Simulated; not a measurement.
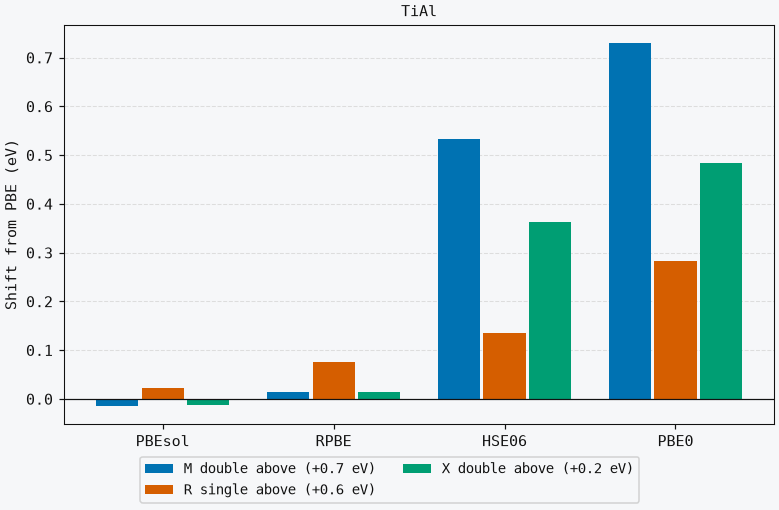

Levels near the Fermi level of CsCl-type TiAl, space group Pm-3m, 2 atoms in the cell (cubic a = 3.179 Å), a metal, by five methods on one cell, as shifts from PBE. Each level is counted from the Fermi level of its run and named by k point, degeneracy (spin aside) and side; the legend gives its PBE energy.

Which method departs most from PBE, and how?

PBE0: it moves M double above by +0.73 eV, R single above by +0.28 eV and X double above by +0.48 eV.

| method | M double above (eV) | R single above (eV) | X double above (eV) |
| --- | --- | --- | --- |
| PBE | 0.71 | 0.63 | 0.15 |
| PBEsol | 0.70 | 0.65 | 0.14 |
| RPBE | 0.72 | 0.70 | 0.17 |
| HSE06 | 1.24 | 0.76 | 0.52 |
| PBE0 | 1.44 | 0.91 | 0.64 |

Settings. PBE: built-in PAW, 8×8×8 k mesh, 420 eV cutoff, Fermi-Dirac smearing of 0.05 eV. PBEsol: built-in PAW, 8×8×8 k mesh, 420 eV cutoff, Fermi-Dirac smearing of 0.05 eV. RPBE: built-in PAW, 8×8×8 k mesh, 420 eV cutoff, Fermi-Dirac smearing of 0.05 eV. HSE06: built-in PAW, 6×6×6 k mesh, 420 eV cutoff, Fermi-Dirac smearing of 0.05 eV. PBE0: built-in PAW, 6×6×6 k mesh, 420 eV cutoff, Fermi-Dirac smearing of 0.05 eV. No run carries moments or holds spin-orbit coupling.

The usual form of TiAl is tetragonal (L1₀). PBEsol, RPBE, HSE06 and PBE0: the PAW data sets were made with another functional. HSE06 and PBE0: the k mesh is thin for exact exchange. PBE0: unscreened exact exchange wrongly thins out the states at the Fermi level of a metal. The meshes or smearings differ, which moves the Fermi levels.

Wall-clock times with 2 atoms in the input: PBEsol single point, 0.88 s on 2 threads; PBE single point, 0.99 s on one thread; RPBE band structure, 1 s on 2 threads; HSE06 single point, 22 s on one NVIDIA H100 GPU, with 2 threads; PBE0 single point, 55 s on one NVIDIA H100 GPU, with 2 threads. They ran on 1 to 2 threads of various AMD EPYC, Arm Neoverse and Intel Xeon processors, plus one NVIDIA H100 GPU for 2 of the runs. This isn't a like-for-like benchmark. The hosts were shared, and the program was a development build.
